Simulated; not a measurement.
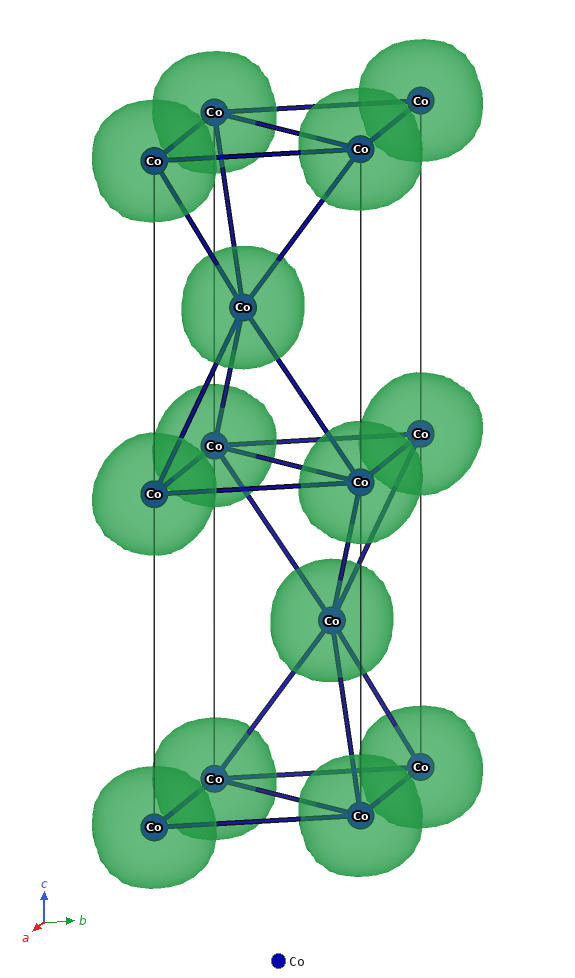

Co. Isosurface of the magnetisation density (up minus down) at +0.2 e/Å³ (green), seen slightly off an axis. Sticks mark near contacts.

Space group P6₃/mmc; a structure from a database of computed crystals, not necessarily the ambient phase; spin-polarised.

All numbers below come from an electronic-structure code, Kohn-Sham DFT of a periodic cell, PBE with D3(BJ), built-in PAW.

Core electrons are frozen (PAW), and the valence fields are smoothed inside the atomic spheres.

### Where is the spin, and how is it ordered?

The spin density sits on Co: +1.7 μB (×4) in one cell of 4 atoms: parallel moments (a ferromagnetic arrangement) in this solution. The cell of the calculation (4 atoms) carries 6.6 μB of net spin moment.

Cost: the PBE+D3(BJ) cell relaxation behind this (4 atoms in its input) took 48 s (wall time) on 2 threads of Arm Neoverse V1, with a peak memory of 0.44 GiB. The host was shared, so the time is rough. The program was a development build.
